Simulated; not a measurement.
Crystal: Ti3O5, the input geometry of an electronic-structure calculation (not necessarily at equilibrium).

```yaml
crystal:
  lattice:
    - [3.74700, 0.00000, 0.00000]
    - [0.00000, 9.46500, 0.00000]
    - [0.00000, 0.00000, 9.71500]
  atoms:
    - { symbol: Ti, position: [0.00000, 0.13200, 0.56100] }
    - { symbol: Ti, position: [0.50000, 0.36800, 0.06100] }
    - { symbol: Ti, position: [0.50000, 0.36800, 0.43900] }
    - { symbol: Ti, position: [0.00000, 0.13200, 0.93900] }
    - { symbol: O, position: [0.00000, 0.30400, 0.06200] }
    - { symbol: O, position: [0.50000, 0.19600, 0.56200] }
    - { symbol: O, position: [0.50000, 0.19600, 0.93800] }
    - { symbol: O, position: [0.00000, 0.30400, 0.43800] }
    - { symbol: O, position: [0.00000, 0.04300, 0.11600] }
    - { symbol: O, position: [0.50000, 0.45700, 0.61600] }
    - { symbol: O, position: [0.50000, 0.45700, 0.88400] }
    - { symbol: O, position: [0.00000, 0.04300, 0.38400] }
    - { symbol: O, position: [0.50000, 0.27700, 0.25000] }
    - { symbol: O, position: [0.00000, 0.22300, 0.75000] }
    - { symbol: Ti, position: [0.00000, 0.19500, 0.25000] }
    - { symbol: Ti, position: [0.50000, 0.30500, 0.75000] }
    - { symbol: Ti, position: [0.50000, 0.63200, 0.56100] }
    - { symbol: Ti, position: [0.00000, 0.86800, 0.06100] }
    - { symbol: Ti, position: [0.00000, 0.86800, 0.43900] }
    - { symbol: Ti, position: [0.50000, 0.63200, 0.93900] }
    - { symbol: O, position: [0.50000, 0.80400, 0.06200] }
    - { symbol: O, position: [0.00000, 0.69600, 0.56200] }
    - { symbol: O, position: [0.00000, 0.69600, 0.93800] }
    - { symbol: O, position: [0.50000, 0.80400, 0.43800] }
    - { symbol: O, position: [0.50000, 0.54300, 0.11600] }
    - { symbol: O, position: [0.00000, 0.95700, 0.61600] }
    - { symbol: O, position: [0.00000, 0.95700, 0.88400] }
    - { symbol: O, position: [0.50000, 0.54300, 0.38400] }
    - { symbol: O, position: [0.00000, 0.77700, 0.25000] }
    - { symbol: O, position: [0.50000, 0.72300, 0.75000] }
    - { symbol: Ti, position: [0.50000, 0.69500, 0.25000] }
    - { symbol: Ti, position: [0.00000, 0.80500, 0.75000] }
```

Question: What does its first Brillouin zone look like, and which path through it is standard?

Answer: It has a base-centred orthorhombic lattice (oC; extended symbol oC1). The zone is a hexagonal prism in its combinatorial type: 8 faces (6 with 4 edges, 2 with 6 edges), 18 edges, 12 vertices. Path: Γ–Y–C₀ | Σ₀–Γ–Z–A₀ | E₀–T–Y | Γ–S–R–Z–T.

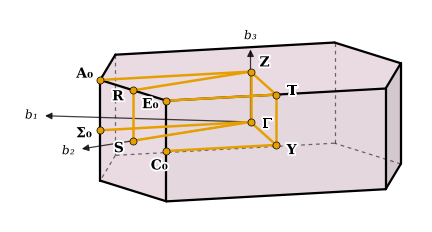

Labels and path follow the convention of Hinuma et al. (2017), as computed by seekpath; the arrows show the directions of the reciprocal primitive vectors b₁, b₂, b₃, in which coordinates are given; lengths include the factor 2π.

| point | k₁ | k₂ | k₃ | length of k (1/Å) |
| --- | --- | --- | --- | --- |
| Γ | 0 | 0 | 0 | 0.000 |
| Y | −1/2 | 1/2 | 0 | 0.664 |
| T | −1/2 | 1/2 | 1/2 | 0.738 |
| Z | 0 | 0 | 1/2 | 0.323 |
| S | 0 | 1/2 | 0 | 0.902 |
| R | 0 | 1/2 | 1/2 | 0.958 |
| Σ₀ | 0.289 | 0.289 | 0 | 0.970 |
| C₀ | −0.289 | 0.711 | 0 | 0.970 |
| A₀ | 0.289 | 0.289 | 1/2 | 1.022 |
| E₀ | −0.289 | 0.711 | 1/2 | 1.022 |

Run time: the calculation behind this (16 atoms in its input) took 11 s (wall time) on 2 threads of Arm Neoverse V2, with a peak memory of 0.59 GiB. Launch command: `dft run input.yaml --threads 2 --pin off --max-ram 5120MiB --backend cpu --events-out ev --progress --plain --runs-dir out`. The host was shared, and the program was a development build.
